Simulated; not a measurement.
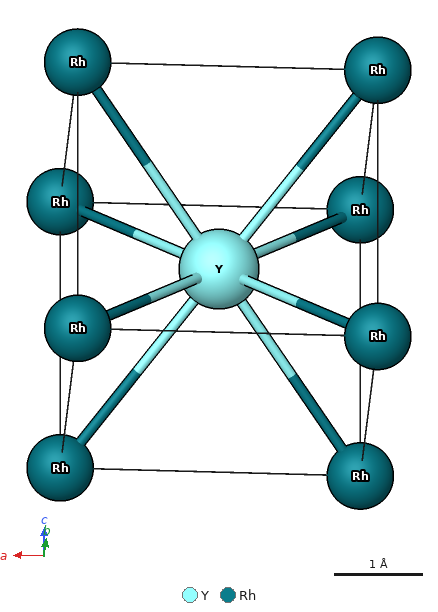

The starting point is solid YRh (set up in Pm-3m). A ball-and-stick model of the cell of the calculation, seen from a free direction.

All numbers below come from DFT PBE, scalar-relativistic, plane waves, PAW. (plane-wave cutoff 420 eV; occupations gaussian; smearing width 0.1 eV; no spin polarisation) The k-mesh is chosen for each cell (12×12×12, 14×14×14).

Change: The crystal is put under a hydrostatic pressure of 90 GPa. Cell and atoms are relaxed at that pressure.

The input:
```yaml
crystal:
  lattice:
    - [3.0626079719, 0.0, 0.0]
    - [0.0, 3.0626079719, 0.0]
    - [0.0, 0.0, 3.0626079719]
  atoms:
    - { symbol: "Y", position: [0.5, 0.5, 0.5] }
    - { symbol: Rh, position: [0.0, 0.0, 0.0] }
basis:
  ecutwfc: 420
kpoints:
  mp_grid: { grid: [14, 14, 14] }
hamiltonian:
  xc: pbe
scf:
  occupations: { method: gaussian, width: 0.1 }
output:
  forces: true
  stress: true
  eigenvalues: true
relax:
  adjacent_minimum: "off"
  f_tol: 0.008
  max_steps: 50
  cell: { stress_tol: 0.08, p_target: 90.0 }
```

> Predict the response.

Cell: a = b = c 3.434 → 3.030 Å (−11.8 %). Volume −31.3 %. The atoms keep their places relative to the cell (all moves are under 0.005 Å). Some distances before and after: Rh–Y 2.974 → 2.624 Å. The space group stays Pm-3m (No. 221). The energy rises by 1285 meV per atom. (The two runs use different k-meshes.) The pressure goes from 0.0 to 90.0 GPa. Both are metals.

The changed structure in the same view:

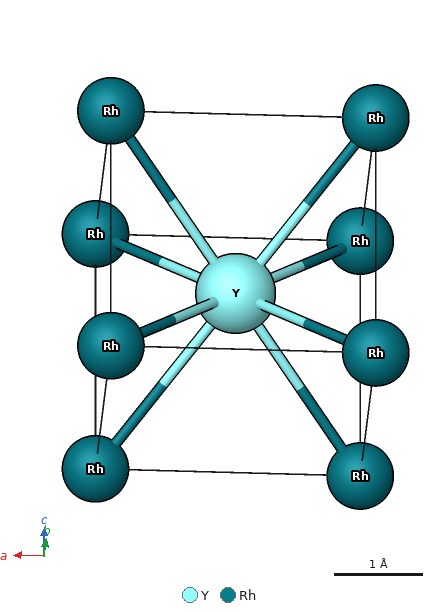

Of two of the runs behind this (inputs of 2 atoms), the shorter needed 4.7 s of wall time and the longer 21 s, on 1 to 4 threads of Arm Neoverse V1 (where recorded). For example: PBE cell relaxation, 4.7 s on 4 threads. Some hosts were shared with other jobs. The program was a development build.
